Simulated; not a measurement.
Read the following structure.

```
Ti O
1.0
     4.84055    0.00000    0.00000
     0.00000    4.88788    0.00000
    -0.85317    0.00000    4.97353
Ti O
4 8
Cartesian
  0.7296 2.2089 3.5256
  2.8312 4.6529 3.9347
  3.2578 2.6789 1.4480
  1.1562 0.2350 1.0388
  1.3347 3.6309 4.8227
  2.2261 1.1869 2.6376
  2.6526 1.2570 0.1509
  1.7613 3.7010 2.3359
  0.0194 1.5881 1.7492
  4.3946 4.0321 0.7375
  3.9680 3.2997 3.2243
  -0.4072 0.8558 4.2360
```

Q: Say what kind of structure these coordinates give.

A: It has the composition TiO$_{2}$. The structure has P2_1/c (No. 14) symmetry and a primitive monoclinic lattice. The cell comprises 4 formula units: 4 Ti, 8 O. The Ti atoms are each bonded to seven O at 1.90 to 2.17 Å. O takes two kinds of site: 4e with four Ti at 2.02 to 2.17 Å; 4e with three Ti at 1.90 to 2.01 Å. Some metal-metal contacts may not be counted. The bonds build a three-dimensional framework.

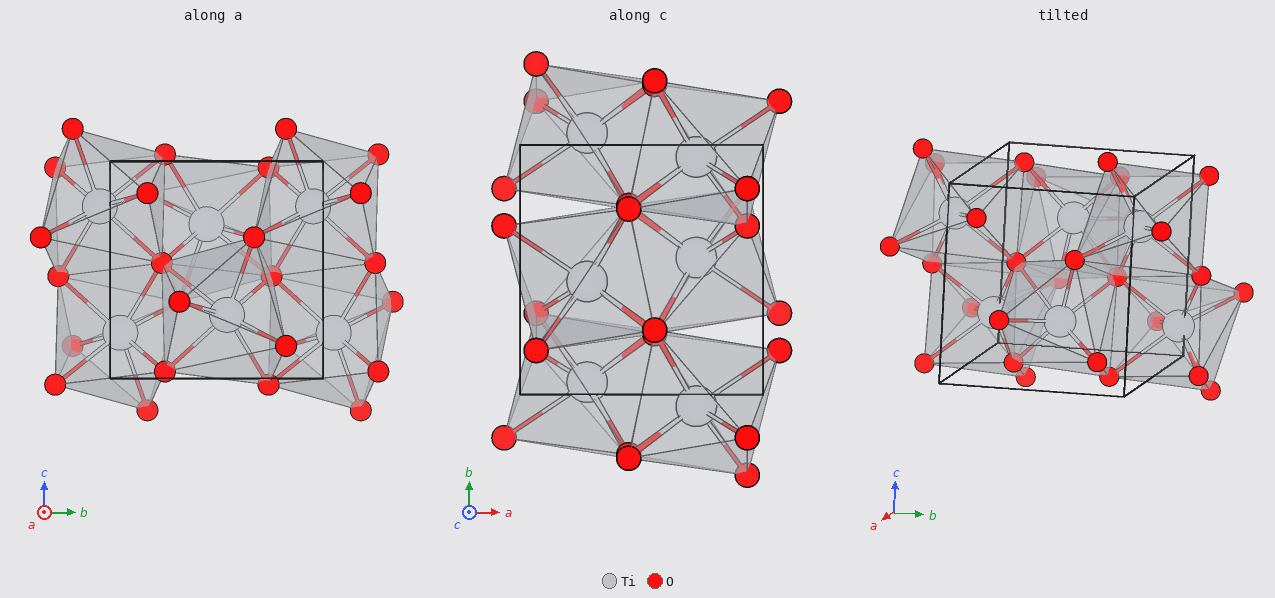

We look at a polyhedral model of the crystal along the a axis, along the c axis and slightly off an axis. Lines trace the edges of the conventional unit cell. Some neighbours outside the box are added. Colours: titanium light grey, oxygen red.

The model was built from a structure listed in the Materials Project. What is shown is the relaxed result from DFT r2SCAN+U, scalar-relativistic, plane waves, PAW.

The r2SCAN+U cell relaxation behind this (12 atoms in its input) needed 7.6 min of wall time on 2 threads of Intel Xeon Platinum 8259CL (Skylake/Cascade Lake), with a peak memory of 1.6 GiB. Command: `dft run input.yaml --threads 2 --pin off --max-ram 5120MiB --backend cpu --events-out ev --progress --plain --runs-dir out`. The host was shared, so the time is rough. The program was a development build.
